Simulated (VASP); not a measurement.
System: CaH2O2, space group P-3m1, 5 atoms in the cell.

```cif
data_structure
_symmetry_space_group_name_H-M 'P 1'
_symmetry_Int_Tables_number 1
_cell_length_a 3.5677
_cell_length_b 3.5677
_cell_length_c 4.7629
_cell_angle_alpha 90.000
_cell_angle_beta 90.000
_cell_angle_gamma 120.000
_cell_volume 52.50
loop_
_atom_site_label
_atom_site_type_symbol
_atom_site_fract_x
_atom_site_fract_y
_atom_site_fract_z
_atom_site_occupancy
Ca1 Ca 0.00000 0.00000 0.00000 1
H1 H 0.33333 0.66667 0.55747 1
H2 H 0.66667 0.33333 0.44253 1
O1 O 0.33333 0.66667 0.75977 1
O2 O 0.66667 0.33333 0.24023 1
```

Computed with VASP 6.6.1: DFT, PBE, plane waves, PAW, 12×12×6 k mesh, 520 eV cutoff, Fermi-Dirac smearing of 0.02 eV.

What does the calculation give for the electronic structure?

There is a gap; over the k points computed it is 4.38 eV (direct among those points). The upper group of valence states starts about 2.0 eV under the valence-band top (which lies at −2.2 eV on this axis), with a gap beneath it; it holds about 8 electrons a cell. Within the window shown, the tallest peak of the filled states lies 1.0 eV under the valence-band top, at about 9.4 states per eV and cell.

The atoms aren't at rest in this cell (largest force 0.5 eV/Å), so the relaxed material can differ.

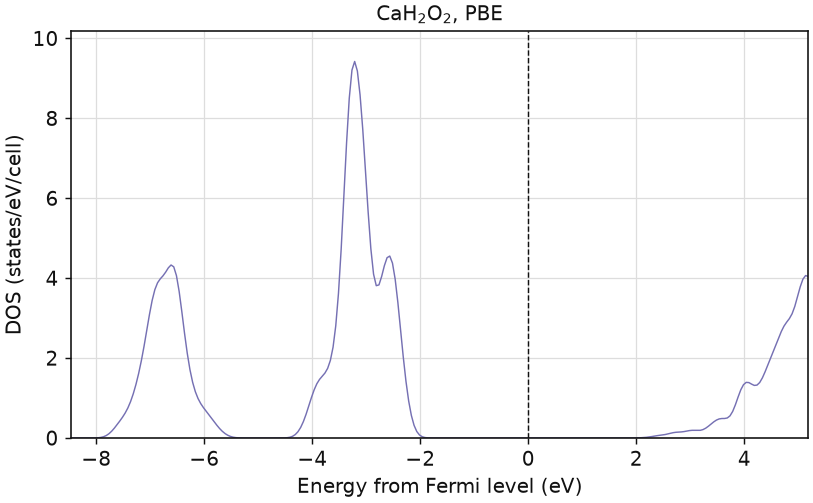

Density of states. Energies are counted from the Fermi level, put mid-gap where there is a gap. The curve is built from the levels of the k mesh with Gaussians 0.3 eV wide, which also blur the band edges.

Timing: the PBE single point behind this (5 atoms in its input) took 85 s of wall time on one MPI rank of Intel Xeon Platinum 8488C. The command was `mpirun -np 1 vasp_std`. The host was shared, so the time is rough.
